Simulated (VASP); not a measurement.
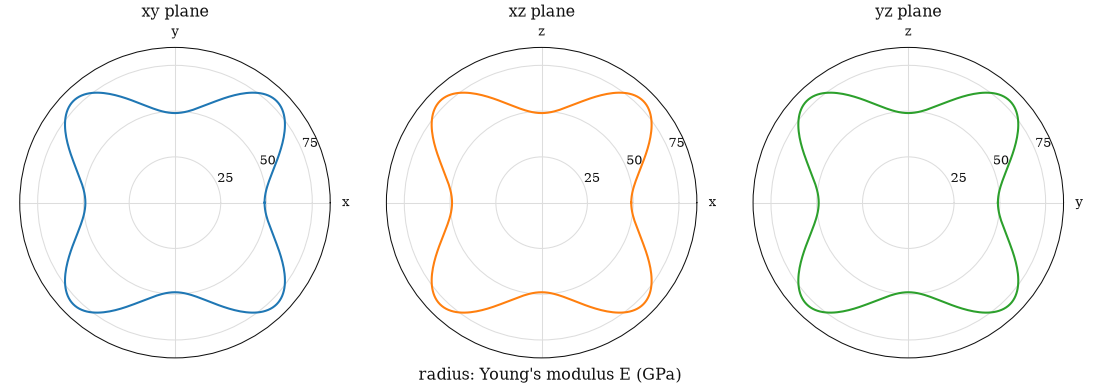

Plotted: Young's modulus as a function of direction in the xy, xz and yz planes.

Computed with VASP 6.6.1: plane-wave DFT, no spin polarisation; elastic constants in Voigt order on the axes of the given cell. Level: PBEsol.

For which of these solids was it computed?
A. Si, Fd-3m (No. 227), 20.1 Å³/atom
B. ZnSe, F-43m (No. 216), 22.4 Å³/atom
C. NbB₂, P6/mmm (No. 191), 9.1 Å³/atom

Answer. B, ZnSe: E along x, y, z: 48.9, 48.9, 48.9 GPa. The others give: Si, E along x, y, z: 121, 121, 121 GPa; NbB₂, E along x, y, z: 536, 536, 362 GPa.

Cost: 3 timed runs behind this took 4 to 58 min of wall time each, on 1 to 4 MPI ranks of Intel Xeon 6975P-C (Granite Rapids) or Intel Xeon Platinum 8488C (Sapphire Rapids). Shared hosts.
